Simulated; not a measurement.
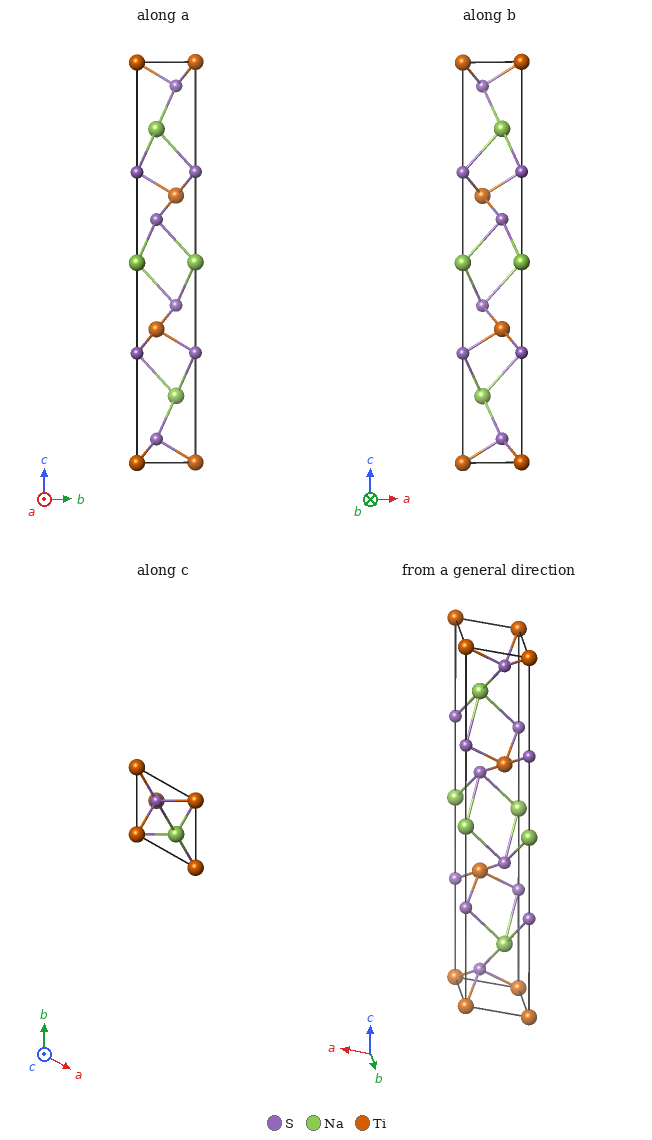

A ball-and-stick rendering, viewed along the a axis, along the b axis, along the c axis and from a general direction. The drawn cell (a repeat of the simulation cell) is drawn as a box.

Lattice: a = 3.47 Å, b = 3.45 Å, c = 20.58 Å, α = 89.79°, β = 89.43°, γ = 119.57°.

**Find the formula by counting the atoms in the cell.**

NaTiS2. The cell holds 3 Na, 3 Ti, 6 S, counting shared atoms by their share.

**Is the bonded network molecular, chain-like, layered or three-dimensional?**

With all bonds counted the structure is a three-dimensional framework. Leaving out the bonds to Na, what remains is TiS2 layers parallel to (001).

The initial geometry was a structure as deposited in the Crystallography Open Database. The cell was then strained or its atoms displaced on purpose. It was run through an electronic-structure code as a DFT input.

At this level of theory the run's own cell isn't at rest (compressed, at 6 GPa and force components up to 2.8 eV/Å), so its distances can differ from those at equilibrium, the more so the softer the solid.

Run time: the run behind this (4 atoms in its input) took 13 min of wall time on one thread of AMD EPYC (Zen 3), with a peak memory of 3.4 GiB. Command: `dft run input.yaml --threads 1 --pin off --max-ram 4096MiB --backend cpu --events-out ev --progress --plain --runs-dir out`. The host was shared with other jobs. The program was a development build.
